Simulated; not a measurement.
**HgPd: densities and their changes**

Space group P4/mmm; the calculation finds a residual pressure of about 8 GPa at this fixed cell.

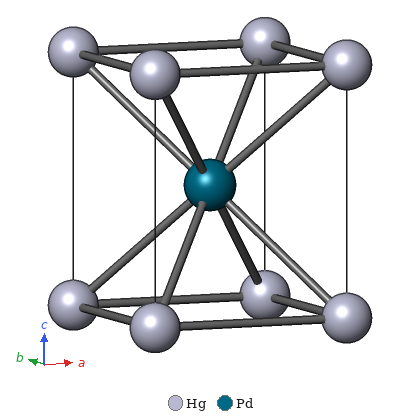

The conventional cell.

The calculation's input:

```
crystal:
  lattice:
    - [3.026, 0.0, 0.0]
    - [0.0, 3.026, 0.0]
    - [0.0, 0.0, 3.702]
  atoms:
    - { symbol: Hg, position: [0.0, 0.0, 0.0] }
    - { symbol: Pd, position: [0.5, 0.5, 0.5] }
basis:
  ecutwfc: 420
  fft_grid_basis: typed
kpoints:
  mp_grid: { grid: [12, 12, 10] }
hamiltonian:
  xc: pbe
scf:
  occupations: { method: gaussian, width: 0.05 }
output:
  forces: true
  stress: true
  eigenvalues: true
  bader: true
  write_density: true
  volumetric_format: npy
  elf: true
```

Launched as:

```sh
dft run input.yaml --threads 1 --pin off --max-ram 2560MiB --backend cpu --events-out ev --progress --plain --runs-dir out
```

The picture shows the conventional cell (a = 3.03 Å, b = 3.03 Å, c = 3.70 Å, α = 90.00°, β = 90.00°, γ = 90.00°).

Level of theory: DFT PBE, scalar-relativistic, plane waves, PAW.

Core electrons are frozen (PAW), so the maps are meaningful between the atoms, not at the nuclei.

### 1. Bonding charge

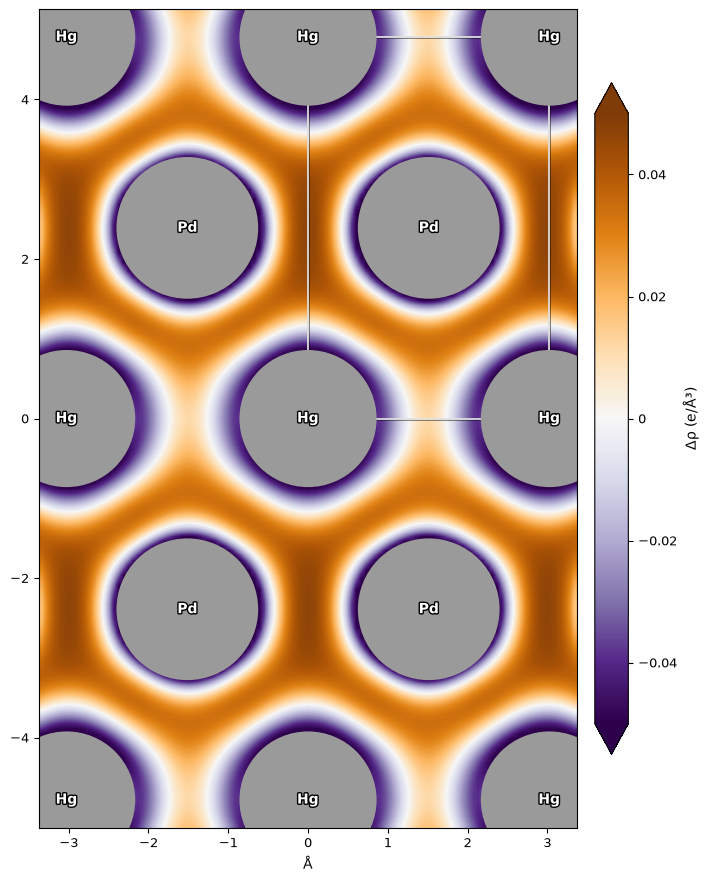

Bonding charge density, ρ(crystal) − Σ ρ(neutral atoms): a map on the (011) plane of the conventional cell, with grey discs over the atomic cores. Cores are masked to 0.9 Å (Hg) and 0.9 Å (Pd).

**Describe the bonding charge.**

Hg–Pd (2.83 Å): Δρ is +0.03 e/Å³ at the midpoint. Hg–Hg (3.03 Å): Δρ is +0.012 e/Å³ at the midpoint. Pd–Pd (3.03 Å): Δρ is +0.05 e/Å³ at the midpoint. Over the whole cell, outside the masked cores, the largest gain, 0.05 e/Å³, lies 1.5 Å from a palladium nucleus, and the largest loss lies at the edge of the masked cores of Hg and Pd. The rearranged charge, half the integral of |Δρ|, is about 0.27 e an atom. Bader charges: Hg +0.09 and Pd −0.09 e. Among metals such charges hang on how the charge between the atoms is shared out.

### 2. One group of states

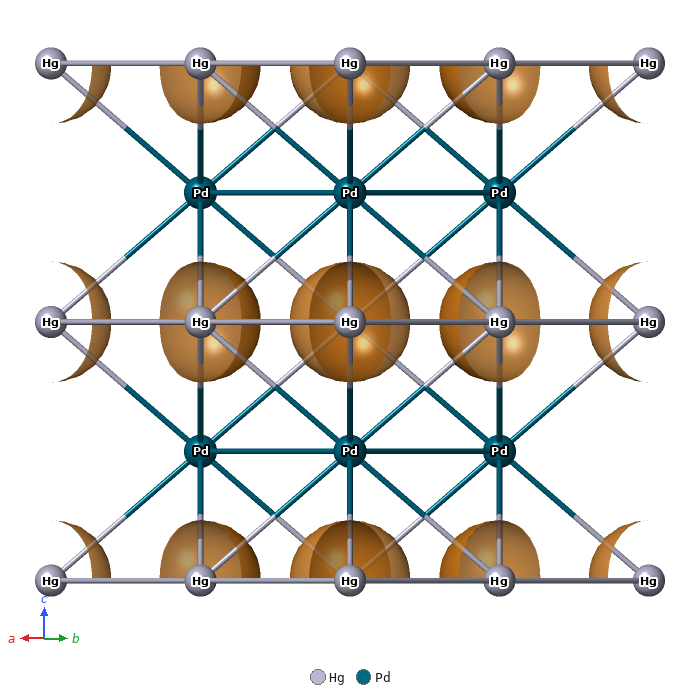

Density of the Kohn–Sham states from −9.8 to −6.5 eV about the Fermi level (the lower third of the occupied valence band), scaled to one electron a cell: orange surface at 0.1 1/Å³, in the conventional cell, repeated, seen along [110].

**Describe these states.**

Projected on a minimal set of atomic orbitals (Löwdin), they are Hg 5d (85 %).
In space (atomic cells sized by Bader volumes) the density divides as Hg about 90 % and Pd about 10 %.

### 3. Moving an atom

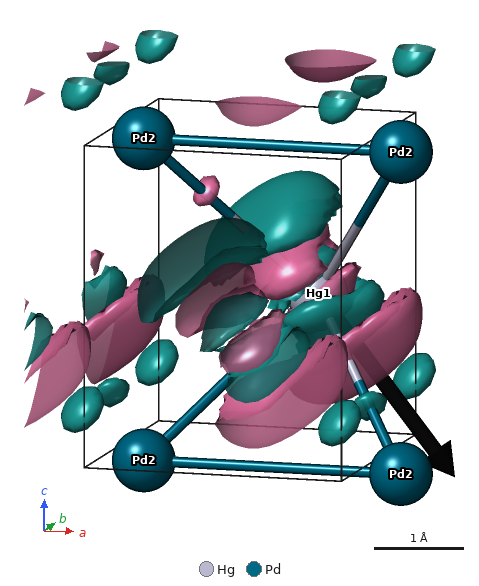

*Hg1 was moved by 0.15 Å roughly along [1 0 −1] in the axes of the cell drawn (arrow, not to scale). Change of the density less the rigid motion of the neutral atom's own density: teal surfaces at +0.01 and pink ones at −0.01 e/Å³, in the cell of the calculation (origin moved) seen slightly off an axis.*

**Describe the electronic response.**

About 0.07 e is rearranged in the cell. Outside the cores the largest gain, 0.019 e/Å³, lies 1.1 Å from a mercury nucleus, and the largest loss lies at the edge of the masked core of Hg.

**How much does the computed force on the atom change?**

The force on it changes by 1.05 eV/Å along the move, against it: a stiffness of about 7 eV/Å² for this sublattice shift.

### 4. Change of volume

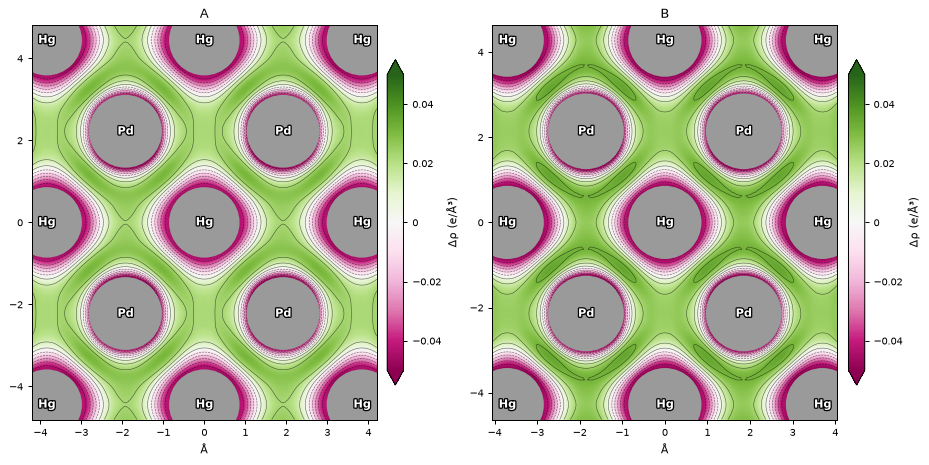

HgPd: deformation density on the (11̄0) plane of the conventional cell at two volumes, with the same fractional coordinates and one colour scale. Grey discs cover the cores.

**How do the two volumes compare, and how does the bonding charge respond?**

A is the larger cell: A has 112 % of the volume of B. From B to A, Hg–Pd goes from 2.83 to 2.94 Å, and Δρ at its midpoint from +0.034 to +0.030 e/Å³. The pressure is 8.2 GPa in B and −5.3 GPa in A. The rearranged charge is 0.27 e an atom in B and 0.27 e in A.

### 5. Putting it together

The two pressures give a mean stiffness −ΔP/Δln V of about 119 GPa over this range, with the atoms held at their fractional positions.

Run times: 15 s (base cell), 7 s (state densities), 61 s (moved atom) and 17 s (scaled cell), on 1 thread of Arm Neoverse V1, with other jobs on the host.
